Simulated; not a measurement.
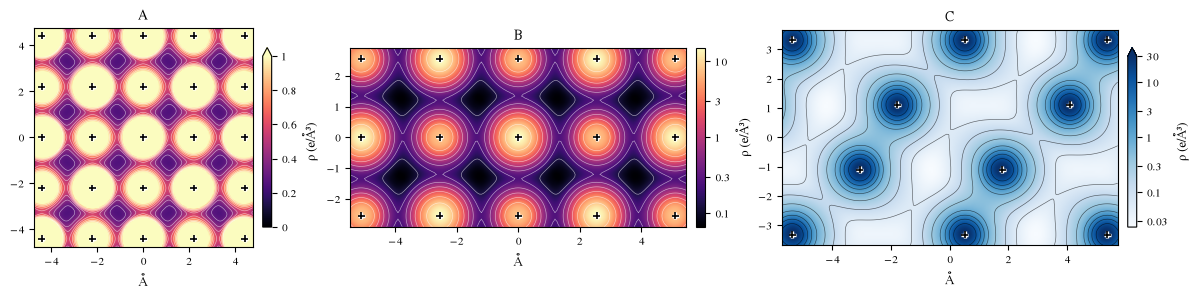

The valence pseudo-density of 3 systems, each on a plane through atoms (crosses mark nuclei in the plane).

Level of theory: Kohn-Sham DFT of a periodic cell, r2SCAN, built-in PAW.

System 1: EuO, the (001) plane of the conventional cell. Space group Fm-3m; computed pressure about −4 GPa in this cell; no Hubbard U on the f states and no spin–orbit coupling; spin-polarised.

```yaml
crystal:
  lattice:
    - [5.10938, 0.00000, 0.00000]
    - [0.00000, 5.10938, 0.00000]
    - [0.00000, 0.00000, 5.10938]
  atoms:
    - { symbol: Eu, position: [0.00000, 0.00000, 0.00000] }
    - { symbol: Eu, position: [0.50000, 0.50000, 0.00000] }
    - { symbol: Eu, position: [0.50000, 0.00000, 0.50000] }
    - { symbol: Eu, position: [0.00000, 0.50000, 0.50000] }
    - { symbol: O, position: [0.50000, 0.00000, 0.00000] }
    - { symbol: O, position: [0.00000, 0.50000, 0.00000] }
    - { symbol: O, position: [0.00000, 0.00000, 0.50000] }
    - { symbol: O, position: [0.50000, 0.50000, 0.50000] }
```

System 2: As, the (110) plane of the conventional cell. Space group R-3m; computed pressure about −2 GPa in this cell.

```
As
1.0
     3.83537    0.00000    0.00000
    -1.91768    3.32153    0.00000
     0.00000    0.00000   10.74895
As
6
Direct
  0.00000 0.00000 0.22600
  0.66667 0.33333 0.55933
  0.33333 0.66667 0.89267
  0.66667 0.33333 0.10733
  0.33333 0.66667 0.44067
  0.00000 0.00000 0.77400
```

System 3: TaC, the (010) plane of the conventional cell. Space group Fm-3m; computed pressure about 11 GPa in this cell.

Question: Which map belongs to which system?

Answer: Panel A is system 3, TaC: the plane holds Ta and C. Ta–C (2.21 Å): ρ at the midpoint is about 0.59 e/Å³. Panel B is system 1, EuO: the plane holds Eu and O. Eu–O (2.55 Å): ρ is about 0.28 e/Å³ halfway. Panel C is system 2, As: the plane holds As. As–As (2.56 Å): the density is about 0.48 e/Å³ at the midpoint.

Timing: 3 timed runs behind this (r2SCAN single point; inputs of 2 atoms) took 2 to 6 s of wall time each, on 2 threads of AMD EPYC 7R43 (Zen 3) or Intel Xeon at 2.6 GHz (Ice Lake). Launch command: `dft run input.yaml --threads 2 --pin off --max-ram 5632MiB --backend cpu --events-out ev --progress --plain --runs-dir out`. The hosts were shared, so the times are rough. The program was a development build.
